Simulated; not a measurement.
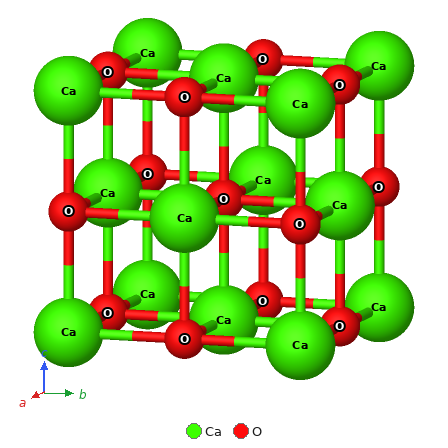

System: CaO, space group Fm-3m (No. 225). The picture shows the conventional cell.

Input of the run:
```
crystal:
  lattice:
    - [0.0, 2.3768048014, 2.3768048014]
    - [2.3768048014, 0.0, 2.3768048014]
    - [2.3768048014, 2.3768048014, 0.0]
  atoms:
    - { symbol: Ca, position: [0.0, 0.0, 0.0] }
    - { symbol: O, position: [0.5, 0.5, 0.5] }
basis:
  ecutwfc: 420
kpoints:
  mp_grid: { grid: [8, 8, 8] }
hamiltonian:
  xc: pbesol
scf:
  occupations: { method: fixed }
output:
  eigenvalues: true
phonons:
  method: dfpt
  dielectric: true
  rigid_motions: translations
  eigenvectors: true
```

Launched with:
```bash
dft run input.yaml --threads 1 --pin off --max-ram 1228MiB --backend cpu --events-out ev --progress --plain --runs-dir out
```

How it was computed, with an electronic-structure code: optical phonons of an insulator on the approach to the zone centre along x, y and z with the field of polar modes, imaginary frequencies are negative; plane waves with PAW datasets. Level: PBEsol, no spin polarisation.

wave cutoff 420 eV; k mesh 8×8×8; occupations fixed; pressure 1 GPa.

Predict the polar optical modes, transverse and longitudinal, approaching the zone centre along x.

The transverse (TO, twofold) lines lie at 279.1 and the longitudinal (LO) ones at 556.5 cm⁻¹, the same along x, y and z by the cubic symmetry.

```tsv
at	frequency (cm⁻¹)	degeneracy	dipole strength ((D/Å)²/amu)
x	279.1	2	22.5
x	556.5	1	11.3
```

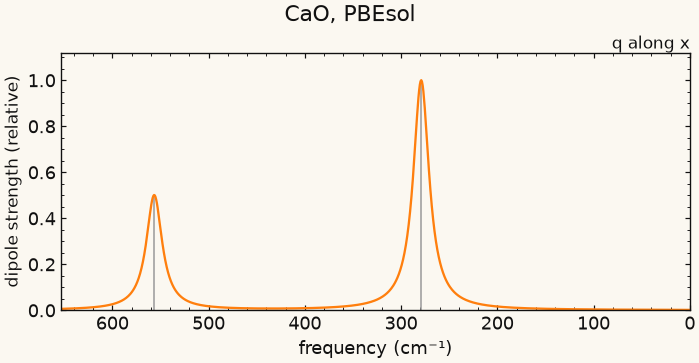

Lines are broadened by Lorentzians of 20 cm⁻¹ full width; the spectrum is scaled to its strongest line.

Cost: the PBEsol phonon run behind this took 39 s of wall time on one thread (processor not recorded). The program was a development build.
